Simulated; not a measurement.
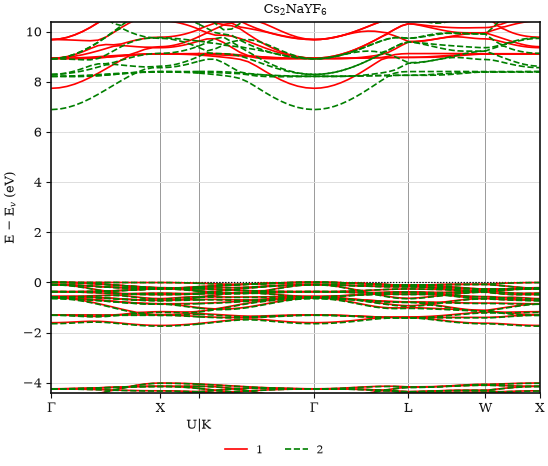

Band structures of Cs$_{2}$NaYF$_{6}$, space group Fm-3m, 10 atoms in the cell, by two methods on the same cell. Each is counted from its own valence-band top.

Question: Which curve is which? The methods: r2SCAN, PBE.

Answer: 1 is r2SCAN; 2 is PBE. r2SCAN gives a gap of 7.74 eV along the path and PBE gives a gap of 6.89 eV along the path.

Settings. r2SCAN: DFT r2SCAN, scalar-relativistic, plane waves, PAW, no spin polarisation, 4×4×4 k mesh, 500 eV cutoff. PBE: DFT PBE, scalar-relativistic, plane waves, PAW, no spin polarisation, 4×4×4 k mesh, 420 eV cutoff, Gaussian smearing of 0.02 eV.

Of two timed runs behind this (inputs of 10 atoms), the shorter took 2.5 min of wall time and the longer 3 min, on 2 threads of AMD EPYC (Zen 3). The hosts were shared, and the program was a development build.
